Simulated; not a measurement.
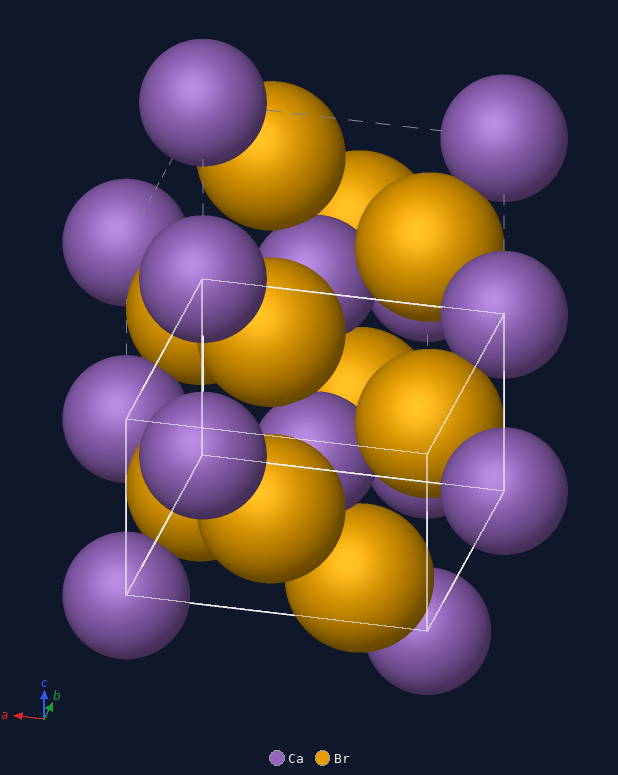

Space-filling drawing of the structure, looking from a general direction. Shown are 1×1×2 repeats of the conventional unit cell, one of them outlined in solid lines.

CaBr$_{2}$, space group P4_2/mnm (No. 136), a = 6.86 Å, b = 6.86 Å, c = 4.40 Å, α = 90.00°, β = 90.00°, γ = 90.00°.

Method used: unnamed code, DFT PBE, scalar-relativistic, plane waves, PAW. It ran with E_cut = 420 eV, a 4×4×6 k-point grid, Gaussian smearing of 0.05 eV, no spin polarisation.

Is the electronic structure metallic or gapped?

An insulator at this level, with a gap of 4.45 eV on the k-mesh (the true edges may lie between mesh points, so the gap can be somewhat smaller).

What is the computed pressure?

The computed pressure is 0.0 GPa, close to zero.

Starting structure: a structure listed in the Materials Project. Earlier steps of the study may have refined or changed the cell and positions. It was run through an electronic-structure code as a DFT input.

Timing: the PBE single point behind this (6 atoms in its input) took 13 s of wall time on one thread of Arm Neoverse V1, with a peak memory of 0.43 GiB. The host was shared, and the program was a development build.
